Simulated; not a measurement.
# Run report: Al₂GaNi₃, geometry relaxation (part 1 of 2)

System: Al₂GaNi₃ (P-3m1, 6 atoms in the cell).
Method: DFT PBEsol, scalar-relativistic, plane waves, PAW, no spin polarisation.

The structure derives from a Materials Project entry. It belongs to a series of runs on one base structure; here: 1 of 3 Al sites taken by Ga, cell and atoms relaxed. Figures and captions count atoms from 1; the log counts them from 0 in places.

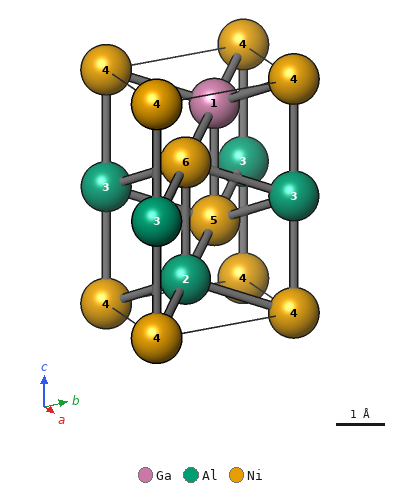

Figure 1. The input geometry (ball-and-stick view of the cell of the calculation, set on other vectors, seen slightly off an axis; atoms are numbered from 1 in the order of the input).

Summary:

```csv
quantity,value
outcome,converged
space group (tolerance 0.01 Å),P-3m1 (164)
electrons treated,73
free energy,−22210.7508 eV
Fermi energy,15.120 eV
gap on the k-point mesh,none (metallic)
pressure,0.00 GPa
final volume,70.53 Å³
largest force (length of the vector) at the end,0.003 eV/Å
final cell,"a = 4.053 Å, b = 4.053 Å, c = 4.958 Å, α = 90.00°, β = 90.00°, γ = 120.00°"
hardware,"1 thread of Arm Neoverse V1, 24 GiB of memory available, shared host"
wall time,1.7 min
peak memory,0.58 GiB
```

Remarks:

The run has no spin polarisation, so a magnetic state may lie lower.

Input:
```yaml
crystal:
  lattice:
    - [0.0, -2.8658988604, 2.8658988604]
    - [-2.8658988604, 2.8658988604, 0.0]
    - [-2.8658988604, -2.8658988604, -2.8658988604]
  atoms:
    - { symbol: Ga, position: [0.6666666667, 0.3333333333, 0.1666666667] }
    - { symbol: Al, position: [0.3333333333, 0.6666666667, 0.8333333333] }
    - { symbol: Al, position: [0.0, 0.0, 0.5] }
    - { symbol: Ni, position: [0.0, 1.0, 0.0] }
    - { symbol: Ni, position: [0.6666666667, 0.3333333333, 0.6666666667] }
    - { symbol: Ni, position: [0.3333333333, 0.6666666667, 0.3333333333] }
basis:
  ecutwfc: 420
kpoints:
  mp_grid: { grid: [12, 12, 8] }
hamiltonian:
  xc: pbesol
scf:
  occupations: { method: gaussian, width: 0.1 }
output:
  forces: true
  stress: true
  eigenvalues: true
relax:
  adjacent_minimum: "off"
  f_tol: 0.015
  max_steps: 60
  cell: { stress_tol: 0.15 }
```

Launch command:
```bash
dft run input.yaml --threads 1 --pin off --max-ram 2560MiB --backend cpu --events-out ev --progress --plain --runs-dir out
```

Output:
```
Engine: dft, aarch64-unknown-linux-gnu
Pseudopotentials: kind: paw
Pseudopotential: Ga, paw, valence charge 13, recommended cutoff 420 eV (normal), Ga.paw
Pseudopotential: Al, paw, valence charge 3, recommended cutoff 420 eV (normal), Al.paw
Pseudopotential: Ni, paw, valence charge 18, recommended cutoff 420 eV (normal), Ni.paw
Functional definition: PBEsol
  exchange = pbesol_x
  correlation = pbesol_c
Crystal: 6 atoms, lattice volume = 70.616 Å³
Basis set: ecut = 420 eV, 1385 PW (Γ), exchange–correlation on 60×60×72 points (8 copies of the dense FFT grid, shifted against one another)
Bands: 44, of which v1, the nominal top of the filled ones, is band 37 counted from 1 (36 counted from 0)
Symmetry: 12 space group operations
Space group: P-3m1 (ITA 164), of the structure as read, at distance tolerance 4.1e-5 Å
k-points: 131 of 1152
Non-local potential: Ga, projectors of the file, l = 0: 2, l = 1: 2, l = 2: 3, l = 3: 1
Non-local potential: Al, projectors of the file, l = 0: 2, l = 1: 2, l = 2: 1
Non-local potential: Ni, projectors of the file, l = 0: 3, l = 1: 2, l = 2: 3, l = 3: 1
PAW form: soft (Blöchl's): semilocal exchange-correlation on the pseudo side does not see the compensation charge
PAW frozen core: Ga, regenerated for the run's functional, and the local potential with it (the file was generated under x = pbe(κ = 0.804, μ = 0.2195149727645171), c = pbe(β = 0.06672455060314922))
PAW frozen core: Al, regenerated for the run's functional, and the local potential with it (the file was generated under x = pbe(κ = 0.804, μ = 0.2195149727645171), c = pbe(β = 0.06672455060314922))
PAW frozen core: Ni, regenerated for the run's functional, and the local potential with it (the file was generated under x = pbe(κ = 0.804, μ = 0.2195149727645171), c = pbe(β = 0.06672455060314922))
PAW one-centre angular grid: Ga, 590 points (default); XC on 64 Gauss nodes
PAW one-centre angular grid: Al, 110 points (default); XC on 64 Gauss nodes
PAW one-centre angular grid: Ni, 590 points (default); XC on 64 Gauss nodes
Initial density: superposition of atomic densities (neutral atoms: chi_scale 0, normalization atom), corrected by the library's trained network
Initial wavefunctions: pseudopotential atomic-orbital guess
Functional: x = pbesol(κ = 0.804, μ = 0.12345679012345678), c = pbesol(β = 0.046)
SCF iter   1: F=—  HF=-22210.771586 eV  |F-HF|=—  |Δ(HF+E_count)|=         —  Δρ=1.86e-2  dr2=1.43e-1  ethr=1.77e-3  ⟨swp⟩=7.1  Hψ=22889  notcnv=0  defer=9
preconditioner: auto → Kerker (q_TF=auto, 2.743 Å⁻¹)  [metal: Δε(μ)=0.003 eV  Ē_g=9.517 eV  σ=0.100 eV  W_gap=0.02  n_scr=22 (ndim 8)  ℏωp=30.9 eV  f_vac=0.000  D(μ)=2.22/eV (n_scr^D=20)]
SCF iter   2: F=—  HF=-22210.751162 eV  |F-HF|=—  |Δ(HF+E_count)|=   2.04e-2  Δρ=4.30e-3  dr2=9.42e-3  ethr=1.96e-4  ⟨swp⟩=2.7  Hψ=11163  notcnv=0  defer=272
SCF iter   3: F=—  HF=-22210.749934 eV  |F-HF|=—  |Δ(HF+E_count)|=   1.23e-3  Δρ=1.20e-3  dr2=1.01e-3  ethr=1.29e-5  ⟨swp⟩=1.3  Hψ=5585  notcnv=0  defer=272
SCF iter   4: F=—  HF=-22210.749734 eV  |F-HF|=—  |Δ(HF+E_count)|=   2.00e-4  Δρ=2.29e-4  dr2=5.46e-5  ethr=1.39e-6  ⟨swp⟩=2.1  Hψ=8521  notcnv=0  defer=272
SCF iter   5: F=—  HF=-22210.749793 eV  |F-HF|=—  |Δ(HF+E_count)|=   5.84e-5  Δρ=1.56e-4  dr2=1.47e-5  ethr=7.47e-8  ⟨swp⟩=2.0  Hψ=8772  notcnv=0  defer=272
SCF iter   6: F=—  HF=-22210.749789 eV  |F-HF|=—  |Δ(HF+E_count)|=   4.35e-6  Δρ=5.85e-5  dr2=4.14e-6  ethr=2.01e-8  ⟨swp⟩=2.0  Hψ=6160  notcnv=0  defer=272
SCF iter   7: F=—  HF=-22210.749788 eV  |F-HF|=—  |Δ(HF+E_count)|=   1.04e-6  Δρ=1.68e-5  dr2=4.01e-7  ethr=5.67e-9  ⟨swp⟩=2.1  Hψ=8352  notcnv=0  defer=272
SCF iter   8: F=-22210.749787 eV  HF=-22210.749787 eV  |F-HF|=1.15e-8  |Δ(HF+E_count)|=   1.05e-7  Δρ=3.65e-6  dr2=1.29e-8  ethr=1.37e-10  ⟨swp⟩=8.2  Hψ=25056  notcnv=0
SCF 1 converged in 8 iterations: F = -22210.749787 eV  dr2 = 1.29e-8
  greatest PAW one-centre occupation: 1.001 electrons in one spin orbital (limit 2), on the Ni atom at site 5 (counted from 0), in its partial waves of l = 1
relax step   1: F+E_penalty+E_count = -22210.74978740 eV  Δ(F+E_penalty+E_count) = +0.000e0 eV  max|allowed force component| = 5.276e-2 eV/Å  Δτ_max = 0.0000 Å  P = -0.220 GPa  Ω = 70.616 Å³  (8 SCF iters, dr2 threshold 1.00e-7 eV, accepted)
Crystal: 6 atoms, lattice volume = 70.561 Å³
Initial density: handed on by an earlier stage of this run
Initial wavefunctions: those handed on with the density
iter 1 solved again at ethr=3.37e-7 eV; its pass at ethr=3.10e-3 eV (dr2=2.46e-4 eV) is discarded
SCF iter   1: F=—  HF=-22210.750477 eV  |F-HF|=—  |Δ(HF+E_count)|=         —  Δρ=3.51e-4  dr2=2.47e-4  ethr=3.37e-7  ⟨swp⟩=2.2  Hψ=24052  notcnv=0
preconditioner: auto → Kerker (q_TF=auto, 2.744 Å⁻¹)  [metal: Δε(μ)=0.018 eV  Ē_g=9.554 eV  σ=0.100 eV  W_gap=0.10  n_scr=22 (ndim 8)  ℏωp=30.9 eV  f_vac=0.000  D(μ)=2.08/eV (n_scr^D=20)]
SCF iter   2: F=—  HF=-22210.750512 eV  |F-HF|=—  |Δ(HF+E_count)|=   3.49e-5  Δρ=2.07e-4  dr2=1.13e-4  ethr=3.37e-7  ⟨swp⟩=1.0  Hψ=5764  notcnv=0
SCF iter   3: F=—  HF=-22210.750486 eV  |F-HF|=—  |Δ(HF+E_count)|=   2.60e-5  Δρ=6.72e-5  dr2=5.95e-6  ethr=1.55e-7  ⟨swp⟩=2.0  Hψ=7759  notcnv=0
SCF iter   4: F=—  HF=-22210.750485 eV  |F-HF|=—  |Δ(HF+E_count)|=   9.38e-7  Δρ=2.69e-5  dr2=4.30e-7  ethr=8.15e-9  ⟨swp⟩=2.1  Hψ=8825  notcnv=0
iter 5 did not close the SCF: its close was put off for the readings that it lacked (scf_convergence_deferred on its scf_iter line)
SCF iter   5: F=-22210.750485 eV  HF=-22210.750485 eV  |F-HF|=1.57e-7  |Δ(HF+E_count)|=   1.06e-7  Δρ=1.02e-5  dr2=7.16e-8  ethr=5.89e-10  ⟨swp⟩=2.8  Hψ=9200  notcnv=0
SCF iter   6: F=-22210.750485 eV  HF=-22210.750485 eV  |F-HF|=1.02e-8  |Δ(HF+E_count)|=   5.22e-8  Δρ=4.77e-6  dr2=1.29e-8  ethr=9.81e-11  ⟨swp⟩=2.3  Hψ=18912  notcnv=0
SCF 2 converged in 6 iterations: F = -22210.750485 eV  dr2 = 1.29e-8
relax step   2: F+E_penalty+E_count = -22210.75048524 eV  Δ(F+E_penalty+E_count) = -6.978e-4 eV  max|allowed force component| = 3.003e-2 eV/Å  Δτ_max = 0.0035 Å  P = -0.084 GPa  Ω = 70.561 Å³  energy of the carried Pulay correction = +2.227e-5 eV  (6 SCF iters, dr2 threshold 4.21e-7 eV, accepted)
Crystal: 6 atoms, lattice volume = 70.528 Å³
iter 1 solved again at ethr=6.43e-7 eV; its pass at ethr=3.10e-3 eV (dr2=4.70e-4 eV) is discarded
SCF iter   1: F=—  HF=-22210.750867 eV  |F-HF|=—  |Δ(HF+E_count)|=         —  Δρ=4.62e-4  dr2=4.67e-4  ethr=6.43e-7  ⟨swp⟩=1.7  Hψ=20271  notcnv=0
preconditioner: auto → Kerker (q_TF=auto, 2.744 Å⁻¹)  [metal: Δε(μ)=0.020 eV  Ē_g=9.557 eV  σ=0.100 eV  W_gap=0.11  n_scr=22 (ndim 8)  ℏωp=31.0 eV  f_vac=0.000  D(μ)=2.07/eV (n_scr^D=20)]
SCF iter   2: F=—  HF=-22210.750810 eV  |F-HF|=—  |Δ(HF+E_count)|=   5.67e-5  Δρ=2.88e-4  dr2=2.23e-4  ethr=6.39e-7  ⟨swp⟩=1.0  Hψ=5764  notcnv=0
SCF iter   3: F=—  HF=-22210.750756 eV  |F-HF|=—  |Δ(HF+E_count)|=   5.41e-5  Δρ=7.85e-5  dr2=7.32e-6  ethr=3.06e-7  ⟨swp⟩=2.0  Hψ=7889  notcnv=0
SCF iter   4: F=—  HF=-22210.750816 eV  |F-HF|=—  |Δ(HF+E_count)|=   6.03e-5  Δρ=3.72e-5  dr2=7.33e-7  ethr=1.00e-8  ⟨swp⟩=2.4  Hψ=9594  notcnv=0
iter 5 did not close the SCF: its close was put off for the readings that it lacked (scf_convergence_deferred on its scf_iter line)
SCF iter   5: F=-22210.750816 eV  HF=-22210.750816 eV  |F-HF|=6.82e-8  |Δ(HF+E_count)|=   1.94e-7  Δρ=9.53e-6  dr2=6.94e-8  ethr=1.00e-9  ⟨swp⟩=2.1  Hψ=9067  notcnv=0
SCF iter   6: F=-22210.750816 eV  HF=-22210.750816 eV  |F-HF|=3.32e-8  |Δ(HF+E_count)|=   5.53e-9  Δρ=5.55e-6  dr2=1.25e-8  ethr=9.50e-11  ⟨swp⟩=3.0  Hψ=22208  notcnv=0
SCF 3 converged in 6 iterations: F = -22210.750816 eV  dr2 = 1.25e-8
relax step   3: F+E_penalty+E_count = -22210.75081621 eV  Δ(F+E_penalty+E_count) = -3.310e-4 eV  max|allowed force component| = 1.959e-3 eV/Å  Δτ_max = 0.0045 Å  P = +0.005 GPa  Ω = 70.528 Å³  energy of the carried Pulay correction = +3.603e-5 eV  (6 SCF iters, dr2 threshold 8.60e-8 eV, accepted)
Initial wavefunctions: pseudopotential atomic-orbital guess (no wavefunctions were taken with the density)
iter 1 solved again at ethr=1.66e-7 eV; its pass at ethr=3.10e-3 eV (dr2=1.21e-4 eV) is discarded
SCF iter   1: F=—  HF=-22210.750717 eV  |F-HF|=—  |Δ(HF+E_count)|=         —  Δρ=5.46e-6  dr2=1.21e-8  ethr=1.66e-7  ⟨swp⟩=3.0  Hψ=36720  notcnv=0
eigensolver tolerance schedule: the retry pair's looser diagonalisation over-reported the residual by 10066.94 of it (diagonalisation noise at 1.18 of the residual, at the tolerance the schedule requests for it); recorded, not acted on — ethr = c·dr2/N_el stays at c = 1.0e-1
preconditioner: auto → Kerker (q_TF=auto, 2.744 Å⁻¹)  [metal: Δε(μ)=0.019 eV  Ē_g=9.558 eV  σ=0.100 eV  W_gap=0.11  n_scr=22 (ndim 8)  ℏωp=31.0 eV  f_vac=0.000  D(μ)=2.07/eV (n_scr^D=20)]
SCF iter   2: F=—  HF=-22210.750779 eV  |F-HF|=—  |Δ(HF+E_count)|=   6.19e-5  Δρ=2.30e-6  dr2=3.17e-9  ethr=1.65e-11  ⟨swp⟩=2.8  Hψ=11921  notcnv=0
SCF iter   3: F=—  HF=-22210.750779 eV  |F-HF|=—  |Δ(HF+E_count)|=  7.17e-10  Δρ=1.17e-6  dr2=1.14e-9  ethr=4.34e-12  ⟨swp⟩=2.0  Hψ=6426  notcnv=0
iter 4 did not close the SCF: its close was put off for the readings that it lacked (scf_convergence_deferred on its scf_iter line)
SCF iter   4: F=-22210.750779 eV  HF=-22210.750779 eV  |F-HF|=2.15e-10  |Δ(HF+E_count)|=  2.00e-10  Δρ=4.69e-7  dr2=2.24e-10  ethr=1.56e-12  ⟨swp⟩=1.0  Hψ=5769  notcnv=0
iter 5 did not close the SCF: its close was put off for the readings that it lacked (scf_convergence_deferred on its scf_iter line)
SCF iter   5: F=-22210.750779 eV  HF=-22210.750779 eV  |F-HF|=1.09e-11  |Δ(HF+E_count)|=  5.46e-11  Δρ=1.24e-7  dr2=1.71e-11  ethr=1.00e-12  ⟨swp⟩=1.0  Hψ=5764  notcnv=0
SCF iter   6: F=-22210.750779 eV  HF=-22210.750779 eV  |F-HF|=0.00e0  |Δ(HF+E_count)|=    0.00e0  Δρ=4.01e-8  dr2=1.45e-12  ethr=1.00e-12  ⟨swp⟩=2.3  Hψ=16957  notcnv=0
SCF 4 converged in 6 iterations: F = -22210.750779 eV  dr2 = 1.45e-12
relax step   4: F+E_penalty+E_count = -22210.75077903 eV  Δ(F+E_penalty+E_count) = +3.718e-5 eV  max|allowed force component| = 1.958e-3 eV/Å  Δτ_max = 0.0000 Å  P = +0.005 GPa  Ω = 70.528 Å³  stress off target by 1.06e-2 GPa  SCF on the basis re-selected at this cell (its energy is not comparable with the rows above)  (6 SCF iters)
```

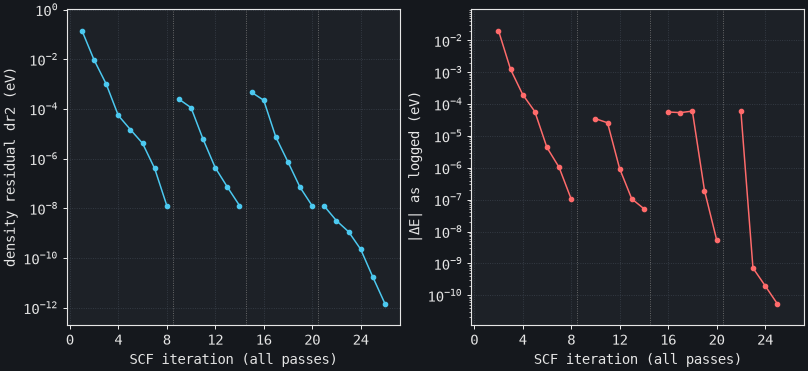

Figure 2. Convergence of the self-consistent field: density residual dr2 and size of the energy change against the SCF iteration. The dotted lines part the SCF passes of the relaxation: geometry steps, rejected trials and re-solves on a re-selected basis. The passes take 8, 6, 6 and 6 iterations.
